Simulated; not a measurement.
System: SiO2, space group I-42d, 6 atoms in the primitive cell.

Space group I-42d (No. 122). a = 4.955 Å, b = 4.955 Å, c = 7.311 Å, α = 90.00°, β = 90.00°, γ = 90.00°
```json
{"atom": "Si", "site": "4a", "symmetry": "-4..", "x": "0.0000", "y": "0.5000", "z": "0.2500"}
{"atom": "O", "site": "8d", "symmetry": ".2.", "x": "0.9032", "y": "0.7500", "z": "0.1250"}
```

Computed with an electronic-structure code: LDA, built-in PAW, no spin polarisation, no spin-orbit coupling, 8×8×8 k mesh, 420 eV cutoff.

Predict the main features of the band structure. The path is Γ–X–Y–Σ–Γ–Z–Σ1–N–P–Y1–Z|X–P.

An insulator. The gap along this path is 5.70 eV and direct: both edges lie at Γ. Two bands meet at the valence-band top at Γ: it is doubly degenerate (spin aside). The top valence band spans 0.5 eV and the lowest conduction band 3.6 eV. The direct gaps are 8.99 eV at Z, 9.73 eV at P and 5.70 eV at Γ.

The PAW data sets were made with another functional. LDA, GGA and most meta-GGA functionals understate gaps. The usual form of SiO2 is α-quartz. In reduced coordinates of the cell that was run, X is (0, 0, 0.5), Y is (−0.23, 0.23, 0.5), Σ is (−0.365, 0.365, 0.365), Z is (0.5, 0.5, −0.5), Σ1 is (0.365, 0.635, −0.365), N is (0, 0.5, 0), P is (0.25, 0.25, 0.25) and Y1 is (0.5, 0.5, −0.23).

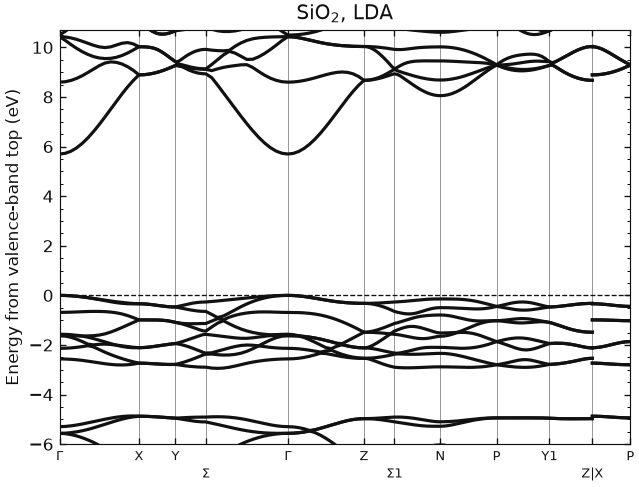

Band structure. Energies are counted from the top of the valence band.

The LDA band structure behind this (6 atoms in its input) took 28 s of wall time on 2 threads of Arm Neoverse V1, with a peak memory of 0.5 GiB. Launch command: `dft run input.yaml --threads 2 --pin off --max-ram 5632MiB --backend cpu --events-out ev --progress --plain --runs-dir out`. The host was shared, so the time is rough. The program was a development build.
